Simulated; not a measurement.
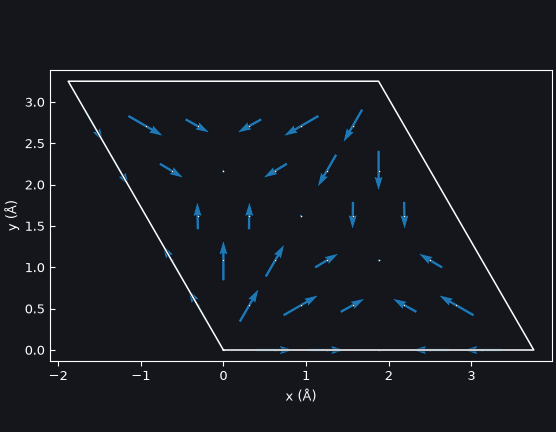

A bilayer of two ZrSe₂ sheets (1T type), the upper one turned by 180 degrees about the normal (6 atoms in the cell). 
- The upper layer of a bilayer is slid over the lower one; relaxed at each slide: nothing; the origin of the map has Se4 above Se3; the distance between the facing planes is held at 3.41 Å.
- Places are given modulo a cell vector. The map is drawn in real space over the plane of the slide.
- The scan uses a 6 × 6 grid; 7 points were computed and 29 follow by symmetry.
- At a held distance the lowest stacking need not be the one that binds best once the distance relaxes.
- The calculation used DFT PBE+D3(BJ), scalar-relativistic, plane waves, PAW. Settings: cutoff 420 eV, k-mesh 9×9×1, gaussian smearing 0.05 eV, no spin polarisation.

The picture shows dots at the grid points, arrows along the force (downhill), their lengths compressed, the outline of one cell of the plane.

**The arrows alone are given. Where are the wells?**

The arrows converge at (2/6, 4/6) of the cell vectors; (4/6, 2/6) of the cell vectors (read from the interpolated surface).

The energy map of the same scan:

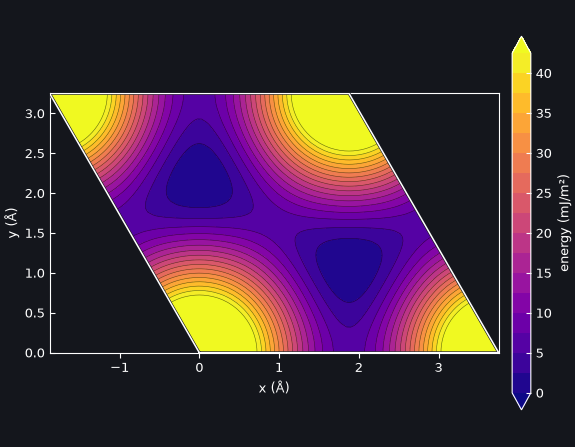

Energies are in mJ/m², from the lowest grid point; between grid points the surface is interpolated.

PAW datasets: the set soft_1.

The run behind this (6 atoms in its input) needed 6.4 min on one thread of Arm Neoverse V2. Launch command: `dft run input.yaml --threads 1 --pin off --max-ram 3072MiB --backend cpu --events-out ev --progress --plain --runs-dir out`. The host was shared with other jobs. The program was a development build.
